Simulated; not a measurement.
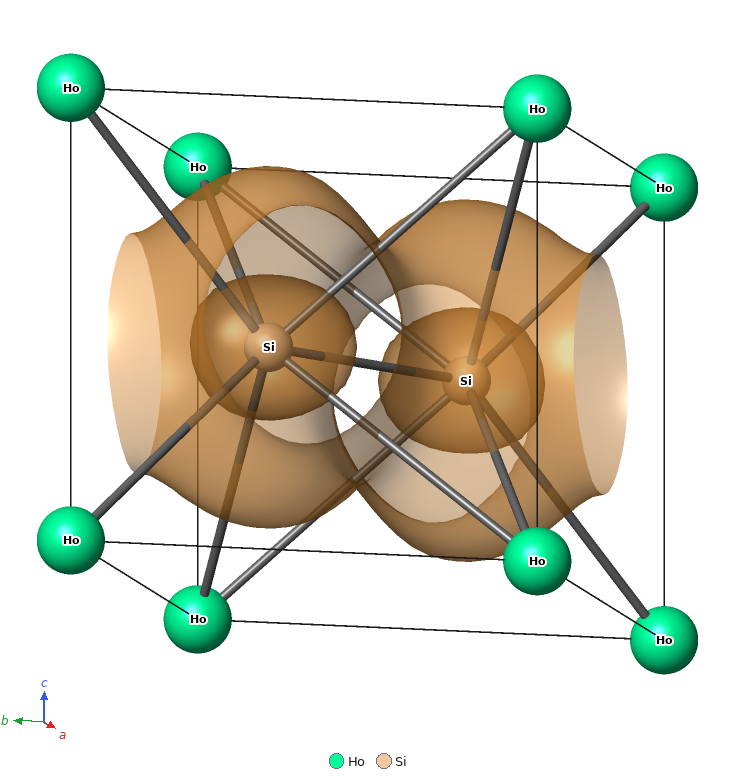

Figure 1: HoSi2. Isosurface of the electron localisation function at 0.55 (orange), seen at an oblique angle. Core shells and regions of very low density are left out. Sticks mark near contacts.

Space group P6/mmm; computed without spin polarisation; no Hubbard U on the f states and no spin–orbit coupling.

Level of theory: DFT PBE, scalar-relativistic, plane waves, PAW; 4f electrons in the core of a trivalent norm-conserving potential.

Core electrons are replaced by pseudopotentials, and the valence fields are smoothed inside the atomic spheres.

```
Ho Si
1.0
     4.09606    0.00000    0.00000
    -2.04803    3.54729    0.00000
     0.00000    0.00000    3.90050
Ho Si
1 2
Direct
  0.00000 0.00000 0.00000
  0.33333 0.66667 0.50000
  0.66667 0.33333 0.50000
```

Question: What do the ELF domains correspond to?

Answer: The surface consists of sheets that run through the cell in two directions, counted in one cell of 3 atoms. Any copies at cell faces, edges or corners count once. Profiles from the grid: Si–Si (2.36 Å): the ELF peaks at about 0.80 between the atoms. Ho–Si (3.07 Å): the ELF peaks at about 0.70 in the valence shell of Si, 1.0 Å from its nucleus, and drops to about 0.10 between the two atoms.

Question: Metal or insulator at this level of theory?

Answer: It has no gap at the Fermi level at this level of theory.

Cost: the PBE cell relaxation behind this (3 atoms in its input) took 29 s of wall time on one thread of Intel Xeon 6975P-C (Granite Rapids), with a peak memory of 0.49 GiB. Command: `dft run input.yaml --threads 1 --pin off --max-ram 2816MiB --backend cpu --events-out ev --progress --plain --runs-dir out`. The host was shared, so the time is rough. The program was a development build.
